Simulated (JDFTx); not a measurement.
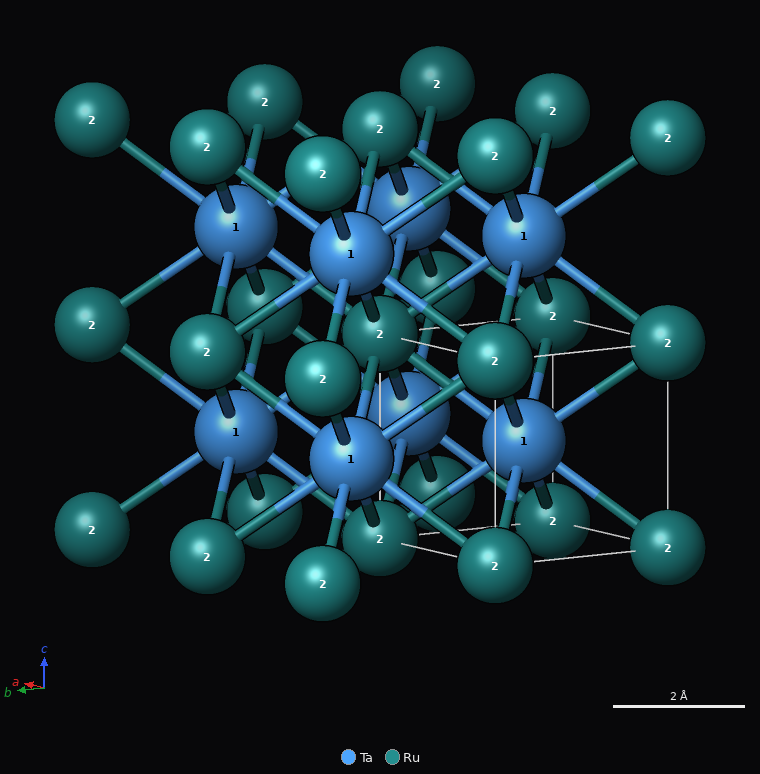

**Figure 1.** The structure as given in the input (ball-and-stick view of the cell of the calculation, repeated 2 × 2 × 2, seen at an oblique angle; atoms are numbered from 1 in the order of the input). An atom can appear more than once, as a periodic image. Near neighbours in the periodic cell (some may lie outside the picture): Ta has 8 Ru at 2.76 Å; Ru has 8 Ta at 2.76 Å.

# Geometry relaxation, with input and output: TaRu (part 1 of 3)

- system: TaRu (Pm-3m, 2 atoms in the cell)
- method: Kohn-Sham DFT of a periodic cell, r2SCAN, SG15-PBE-1.2, no spin polarisation (JDFTx 1.7.0 (patched build))

The structure derives from an entry of the Crystallography Open Database. The run did not end well.

### Output
```
*************** JDFTx 1.7.0 (patched build) ***************

Input parsed successfully to the following command list (including defaults):

basis kpoint-dependent
coords-type Lattice
core-overlap-check vector
coulomb-interaction Periodic
davidson-band-ratio 1.1
dump End Forces ElecDensity KEdensity BandEigs EigStats Ecomponents Stress Kpoints
dump-name run.$VAR
elec-cutoff 40 320
elec-eigen-algo Davidson
elec-ex-corr mgga-x-r2scan mgga-c-r2scan
elec-n-bands 29 1
elec-smearing Fermi 0.00183747
electronic-minimize  \
	dirUpdateScheme      FletcherReeves \
	linminMethod         DirUpdateRecommended \
	nIterations          30 \
	history              15 \
	knormThreshold       0 \
	maxThreshold         no \
	energyDiffThreshold  1e-07 \
	nEnergyDiff          2 \
	convergeAll          no \
	alphaTstart          1 \
	alphaTmin            1e-10 \
	updateTestStepSize   yes \
	alphaTreduceFactor   0.1 \
	alphaTincreaseFactor 3 \
	nAlphaAdjustMax      3 \
	wolfeEnergy          0.0001 \
	wolfeGradient        0.9 \
	abortOnFailedStep    no \
	fdTest               no
electronic-scf  \
	nIterations	100 \
	energyDiffThreshold	1e-09 \
	residualThreshold	1e-07 \
	mixFraction	0.5 \
	qMetric	0.8 \
	history	10 \
	nEigSteps	2 \
	eigDiffThreshold	1e-08 \
	mixedVariable	Density \
	qKerker	0.8 \
	qKappa	-1 \
	verbose	no \
	mixFractionMag	1.5
exchange-regularization WignerSeitzTruncated
fluid None
fluid-ex-corr lda-TF lda-PZ
fluid-gummel-loop 10 1.000000e-05
fluid-minimize  \
	dirUpdateScheme      PolakRibiere \
	linminMethod         DirUpdateRecommended \
	nIterations          100 \
	history              15 \
	knormThreshold       0 \
	maxThreshold         no \
	energyDiffThreshold  0 \
	nEnergyDiff          2 \
	convergeAll          no \
	alphaTstart          1 \
	alphaTmin            1e-10 \
	updateTestStepSize   yes \
	alphaTreduceFactor   0.1 \
	alphaTincreaseFactor 3 \
	nAlphaAdjustMax      3 \
	wolfeEnergy          0.0001 \
	wolfeGradient        0.9 \
	abortOnFailedStep    no \
	fdTest               no
fluid-solvent H2O 55.338 ScalarEOS \
	epsBulk 78.4 \
	pMol 0.92466 \
	epsInf 1.77 \
	Pvap 1.06736e-10 \
	sigmaBulk 4.62e-05 \
	Rvdw 2.61727 \
	Res 1.42 \
	tauNuc 343133 \
	poleEl 15 7 1
forces-output-coords Cartesian
ion Ta   0.500000000000000   0.500000000000000   0.500000000000000 1
ion Ru   0.000000000000000   0.000000000000000   0.000000000000000 1
ion-species pseudo/Ta.upf
ion-species pseudo/Ru.upf
ion-width 0
ionic-minimize  \
	dirUpdateScheme      L-BFGS \
	linminMethod         DirUpdateRecommended \
	nIterations          0 \
	history              15 \
	knormThreshold       0.0001 \
	maxThreshold         no \
	energyDiffThreshold  1e-06 \
	nEnergyDiff          2 \
	convergeAll          no \
	alphaTstart          1 \
	alphaTmin            1e-10 \
	updateTestStepSize   yes \
	alphaTreduceFactor   0.1 \
	alphaTincreaseFactor 3 \
	nAlphaAdjustMax      3 \
	wolfeEnergy          0.0001 \
	wolfeGradient        0.9 \
	abortOnFailedStep    no \
	fdTest               no
kpoint   0.000000000000   0.000000000000   0.000000000000  1.00000000000000
kpoint-folding 2 2 2
latt-move-scale 1 1 1
latt-scale 1 1 1
lattice  \
	   6.022557159200000    0.000000000000000    0.000000000000000  \
	   0.000000000000000    6.022557159200000    0.000000000000000  \
	   0.000000000000000    0.000000000000000    6.022557159200000
lattice-minimize  \
	dirUpdateScheme      L-BFGS \
	linminMethod         DirUpdateRecommended \
	nIterations          40 \
	history              15 \
	knormThreshold       0 \
	maxThreshold         no \
	energyDiffThreshold  1e-06 \
	nEnergyDiff          2 \
	convergeAll          no \
	alphaTstart          1 \
	alphaTmin            1e-10 \
	updateTestStepSize   yes \
	alphaTreduceFactor   0.1 \
	alphaTincreaseFactor 3 \
	nAlphaAdjustMax      3 \
	wolfeEnergy          0.0001 \
	wolfeGradient        0.9 \
	abortOnFailedStep    no \
	fdTest               no
lcao-params -1 1e-06 0.00183747
pcm-variant GLSSA13
perturb-minimize  \
	nIterations            0 \
	algorithm              MINRES \
	residualTol            0.0001 \
	residualDiffThreshold  0.0001 \
	CGBypass               no \
	recomputeResidual      no
spintype no-spin
subspace-rotation-factor 1 yes
symmetries automatic
symmetry-threshold 0.0001

---------- Setting up symmetries ----------

Found 48 point-group symmetries of the bravais lattice
Found 48 space-group symmetries with basis
Applied RMS atom displacement 0 bohrs to make symmetries exact.

---------- Initializing the Grid ----------
R =
[      6.02256            0            0  ]
[            0      6.02256            0  ]
[            0            0      6.02256  ]
unit cell volume = 218.445
G =
[    1.04328          0          0  ]
[          0    1.04328          0  ]
[          0          0    1.04328  ]
Minimum fftbox size, Smin = [  52  52  52  ]
Chosen fftbox size, S = [  54  54  54  ]

---------- Initializing tighter grid for wavefunction operations ----------
R =
[      6.02256            0            0  ]
[            0      6.02256            0  ]
[            0            0      6.02256  ]
unit cell volume = 218.445
G =
[    1.04328          0          0  ]
[          0    1.04328          0  ]
[          0          0    1.04328  ]
Minimum fftbox size, Smin = [  36  36  36  ]
Chosen fftbox size, S = [  36  36  36  ]

---------- Exchange Correlation functional ----------
Initialized LibXC exchange functional 'Re-regularized SCAN exchange by Furness et al'
Initialized LibXC correlation functional 'Re-regularized SCAN correlation by Furness et al'

---------- Setting up pseudopotentials ----------
Width of ionic core gaussian charges (only for fluid interactions / plotting) set to 0

Reading pseudopotential file 'pseudo/Ta.upf':
  'Ta' pseudopotential, 'PBE' functional
  Generated using ONCVPSP code by D. R. Hamann
  27 valence electrons, 0 orbitals, 8 projectors, 602 radial grid points, with lMax = 3
  Core radius for overlap checks: 2.65 bohrs.

Reading pseudopotential file 'pseudo/Ru.upf':
  'Ru' pseudopotential, 'PBE' functional
  Generated using ONCVPSP code by D. R. Hamann
  16 valence electrons, 0 orbitals, 6 projectors, 602 radial grid points, with lMax = 2
  Core radius for overlap checks: 2.31 bohrs.

Initialized 2 species with 2 total atoms.

Folded 1 k-points by 2x2x2 to 8 k-points.

---------- Setting up k-points, bands, fillings ----------
Reduced to 4 k-points under symmetry.
Computing the number of bands and number of electrons
Calculating initial fillings.
nElectrons:  43.000000   nBands: 29   nStates: 4

----- Setting up reduced wavefunction bases (one per k-point) -----
average nbasis = 2655.875 , ideal nbasis = 2639.531

---------- Setting up ewald sum ----------
Optimum gaussian width for ewald sums = 2.140520 bohr.
Real space sum over 1331 unit cells with max indices [  5  5  5  ]
Reciprocal space sum over 2197 terms with max indices [  6  6  6  ]

---------- Allocating electronic variables ----------
Initializing wave functions:  (No orbitals for LCAO)  bandwidth-limited random numbers

--------- Lattice Minimization ---------

Setting the auxilliary hamiltonian equal to the subspace hamiltonian.

-------- Electronic minimization -----------
Will mix electronic and kinetic density at each iteration.
	FillingsUpdate:  mu: +2.288016959  nElectrons: 43.000000
	FillingsUpdate:  mu: +0.294045701  nElectrons: 43.000000
SCF: Cycle:  0   F: -311.068817869918291   dF: -6.638e+01   |Residual|: 2.107e+01   |deigs|: 3.174e+00
	FillingsUpdate:  mu: +0.123486217  nElectrons: 43.000000
SCF: Cycle:  1   F: -317.932094356527102   dF: -6.863e+00   |Residual|: 2.270e+01   |deigs|: 1.178e+00
	FillingsUpdate:  mu: +0.023381555  nElectrons: 43.000000
SCF: Cycle:  2   F: -300.326715055997738   dF: +1.761e+01   |Residual|: 3.524e+01   |deigs|: 7.378e-01
	FillingsUpdate:  mu: -53.128194088  nElectrons: 43.000000
SCF: Cycle:  3   F: +286.274034227690038   dF: +5.866e+02   |Residual|: 7.867e+01   |deigs|: 4.904e+02
	FillingsUpdate:  mu: +2.014325865  nElectrons: 43.000000
SCF: Cycle:  4   F: -79.131912814032489   dF: -3.654e+02   |Residual|: 3.866e+01   |deigs|: 4.873e+02
	FillingsUpdate:  mu: -204.063655820  nElectrons: 43.000000
SCF: Cycle:  5   F: +310.558695953624976   dF: +3.897e+02   |Residual|: 8.668e+01   |deigs|: 4.298e+02
	FillingsUpdate:  mu: +2.872392274  nElectrons: 43.000000
SCF: Cycle:  6   F: -226.169432568327039   dF: -5.367e+02   |Residual|: 2.425e+01   |deigs|: 4.359e+02
	FillingsUpdate:  mu: +1.093769637  nElectrons: 43.000000
SCF: Cycle:  7   F: -321.183928703696211   dF: -9.501e+01   |Residual|: 8.370e+00   |deigs|: 1.836e+00
	FillingsUpdate:  mu: +0.841501118  nElectrons: 43.000000
SCF: Cycle:  8   F: -335.380792330505642   dF: -1.420e+01   |Residual|: 6.182e+00   |deigs|: 3.666e-01
	FillingsUpdate:  mu: +0.834135058  nElectrons: 43.000000
SCF: Cycle:  9   F: -336.490076642660313   dF: -1.109e+00   |Residual|: 9.039e+00   |deigs|: 7.922e-02
	FillingsUpdate:  mu: +0.834596311  nElectrons: 43.000000
SCF: Cycle: 10   F: -336.352870008592902   dF: +1.372e-01   |Residual|: 9.848e+00   |deigs|: 5.079e-03
	FillingsUpdate:  mu: +0.779544561  nElectrons: 43.000000
SCF: Cycle: 11   F: -335.817769500789439   dF: +5.351e-01   |Residual|: 1.175e+01   |deigs|: 1.173e-01
	FillingsUpdate:  mu: +0.894460817  nElectrons: 43.000000
SCF: Cycle: 12   F: -340.328213230634049   dF: -4.510e+00   |Residual|: 7.306e+00   |deigs|: 3.746e-01
	FillingsUpdate:  mu: +0.917860856  nElectrons: 43.000000
SCF: Cycle: 13   F: -341.216841021695018   dF: -8.886e-01   |Residual|: 5.549e+00   |deigs|: 9.258e-02
	FillingsUpdate:  mu: +0.928062726  nElectrons: 43.000000
SCF: Cycle: 14   F: -341.520638028409223   dF: -3.038e-01   |Residual|: 5.428e+00   |deigs|: 2.137e-02
	FillingsUpdate:  mu: +0.872859362  nElectrons: 43.000000
SCF: Cycle: 15   F: -340.650084760457048   dF: +8.706e-01   |Residual|: 6.088e+00   |deigs|: 7.296e-02
	FillingsUpdate:  mu: +0.923817540  nElectrons: 43.000000
SCF: Cycle: 16   F: -341.245138995940863   dF: -5.951e-01   |Residual|: 6.076e+00   |deigs|: 6.211e-02
	FillingsUpdate:  mu: +0.892469487  nElectrons: 43.000000
SCF: Cycle: 17   F: -341.380267204082429   dF: -1.351e-01   |Residual|: 6.404e+00   |deigs|: 3.237e-02
	FillingsUpdate:  mu: +1.002182390  nElectrons: 43.000000
SCF: Cycle: 18   F: -339.996091233758705   dF: +1.384e+00   |Residual|: 5.521e+00   |deigs|: 1.116e-01
	FillingsUpdate:  mu: +1.015207168  nElectrons: 43.000000
SCF: Cycle: 19   F: -341.931375154653608   dF: -1.935e+00   |Residual|: 2.598e+00   |deigs|: 1.260e-01
	FillingsUpdate:  mu: +0.958442033  nElectrons: 43.000000
SCF: Cycle: 20   F: -340.717180369565767   dF: +1.214e+00   |Residual|: 1.753e+00   |deigs|: 9.340e-02
	FillingsUpdate:  mu: +0.994706164  nElectrons: 43.000000
SCF: Cycle: 21   F: -341.528839142513846   dF: -8.117e-01   |Residual|: 1.061e+00   |deigs|: 3.731e-02
	FillingsUpdate:  mu: +0.997672255  nElectrons: 43.000000
SCF: Cycle: 22   F: -341.528550820703401   dF: +2.883e-04   |Residual|: 1.049e+00   |deigs|: 4.065e-03
	FillingsUpdate:  mu: +1.001732029  nElectrons: 43.000000
SCF: Cycle: 23   F: -341.670529339674772   dF: -1.420e-01   |Residual|: 1.047e+00   |deigs|: 3.377e-02
	FillingsUpdate:  mu: +1.011026076  nElectrons: 43.000000
SCF: Cycle: 24   F: -341.821521848952784   dF: -1.510e-01   |Residual|: 7.676e-01   |deigs|: 2.542e-02
	FillingsUpdate:  mu: +1.008394462  nElectrons: 43.000000
SCF: Cycle: 25   F: -341.964339514588232   dF: -1.428e-01   |Residual|: 1.210e-01   |deigs|: 1.548e-02
	FillingsUpdate:  mu: +1.007235280  nElectrons: 43.000000
SCF: Cycle: 26   F: -341.919226012577894   dF: +4.511e-02   |Residual|: 4.009e-01   |deigs|: 6.875e-03
	FillingsUpdate:  mu: +1.004781240  nElectrons: 43.000000
SCF: Cycle: 27   F: -341.965889915781474   dF: -4.666e-02   |Residual|: 7.560e-02   |deigs|: 6.309e-03
	FillingsUpdate:  mu: +1.004544108  nElectrons: 43.000000
SCF: Cycle: 28   F: -341.960584362357906   dF: +5.306e-03   |Residual|: 9.538e-02   |deigs|: 1.685e-03
	FillingsUpdate:  mu: +1.007134099  nElectrons: 43.000000
SCF: Cycle: 29   F: -341.895059932042443   dF: +6.552e-02   |Residual|: 4.444e-01   |deigs|: 1.056e-02
	FillingsUpdate:  mu: +1.006048530  nElectrons: 43.000000
SCF: Cycle: 30   F: -341.925434544679717   dF: -3.037e-02   |Residual|: 3.318e-01   |deigs|: 3.536e-03
	FillingsUpdate:  mu: +1.004888285  nElectrons: 43.000000
SCF: Cycle: 31   F: -341.962800406513736   dF: -3.737e-02   |Residual|: 9.756e-02   |deigs|: 6.784e-03
	FillingsUpdate:  mu: +1.004566563  nElectrons: 43.000000
SCF: Cycle: 32   F: -341.965410447390695   dF: -2.610e-03   |Residual|: 3.638e-02   |deigs|: 6.275e-04
	FillingsUpdate:  mu: +1.004530601  nElectrons: 43.000000
SCF: Cycle: 33   F: -341.964821309803654   dF: +5.891e-04   |Residual|: 5.498e-02   |deigs|: 1.009e-03
	FillingsUpdate:  mu: +1.004583314  nElectrons: 43.000000
SCF: Cycle: 34   F: -341.965931187097169   dF: -1.110e-03   |Residual|: 3.827e-03   |deigs|: 5.513e-04
	FillingsUpdate:  mu: +1.004570646  nElectrons: 43.000000
SCF: Cycle: 35   F: -341.965824962134207   dF: +1.062e-04   |Residual|: 1.702e-02   |deigs|: 1.507e-04
	FillingsUpdate:  mu: +1.004573267  nElectrons: 43.000000
SCF: Cycle: 36   F: -341.965912261894630   dF: -8.730e-05   |Residual|: 7.250e-03   |deigs|: 1.060e-04
	FillingsUpdate:  mu: +1.004577688  nElectrons: 43.000000
SCF: Cycle: 37   F: -341.965929304445353   dF: -1.704e-05   |Residual|: 3.004e-03   |deigs|: 4.200e-05
	FillingsUpdate:  mu: +1.004581564  nElectrons: 43.000000
SCF: Cycle: 38   F: -341.965933053087610   dF: -3.749e-06   |Residual|: 3.639e-04   |deigs|: 2.638e-05
	FillingsUpdate:  mu: +1.004582506  nElectrons: 43.000000
SCF: Cycle: 39   F: -341.965933091502677   dF: -3.842e-08   |Residual|: 2.187e-04   |deigs|: 4.708e-06
	FillingsUpdate:  mu: +1.004582133  nElectrons: 43.000000
SCF: Cycle: 40   F: -341.965933107512797   dF: -1.601e-08   |Residual|: 7.356e-05   |deigs|: 1.921e-06
	FillingsUpdate:  mu: +1.004582105  nElectrons: 43.000000
SCF: Cycle: 41   F: -341.965933108253296   dF: -7.405e-10   |Residual|: 6.236e-05   |deigs|: 2.691e-07
	FillingsUpdate:  mu: +1.004582030  nElectrons: 43.000000
SCF: Cycle: 42   F: -341.965933109001526   dF: -7.482e-10   |Residual|: 4.329e-05   |deigs|: 1.245e-06
SCF: Converged (|Delta E|<1.000000e-09 for 2 iters).

Setting wave functions to eigenvectors of Hamiltonian
# Lattice vectors:
R =
[      6.02256            0            0  ]
[            0      6.02256            0  ]
[            0            0      6.02256  ]
unit cell volume = 218.445

# Strain tensor in Cartesian coordinates:
[            0            0            0  ]
[            0            0            0  ]
[            0            0            0  ]

# Stress tensor in Cartesian coordinates [Eh/a0^3]:
[  0.000456724            0            0  ]
[            0  0.000456724            0  ]
[            0            0  0.000456724  ]

# Ionic positions in lattice coordinates:
ion Ta   0.500000000000000   0.500000000000000   0.500000000000000 1
ion Ru   0.000000000000000   0.000000000000000   0.000000000000000 1

# Forces in Cartesian coordinates:
force Ta   0.000000000000000   0.000000000000000   0.000000000000000 1
force Ru   0.000000000000000  -0.000000000000000   0.000000000000000 1

# Energy components:
   Eewald =     -289.5456699871249384
       EH =       66.7992847635905633
     Eloc =     -169.6907390366158097
      Enl =      -49.4933528418904345
      Exc =      -29.7056493541020536
       KE =      129.6733675416794824
-------------------------------------
     Etot =     -341.9627589144631656
       TS =        0.0031741945383589
-------------------------------------
        F =     -341.9659331090015257
```

Cost: the r2SCAN cell relaxation behind this (2 atoms in its input) lasted 3.2 min of wall time on one thread of Intel Xeon 6975P-C (Granite Rapids). The command was `jdftx -c 1 -i TaRu.in -o TaRu.out`. The host was shared with other jobs.
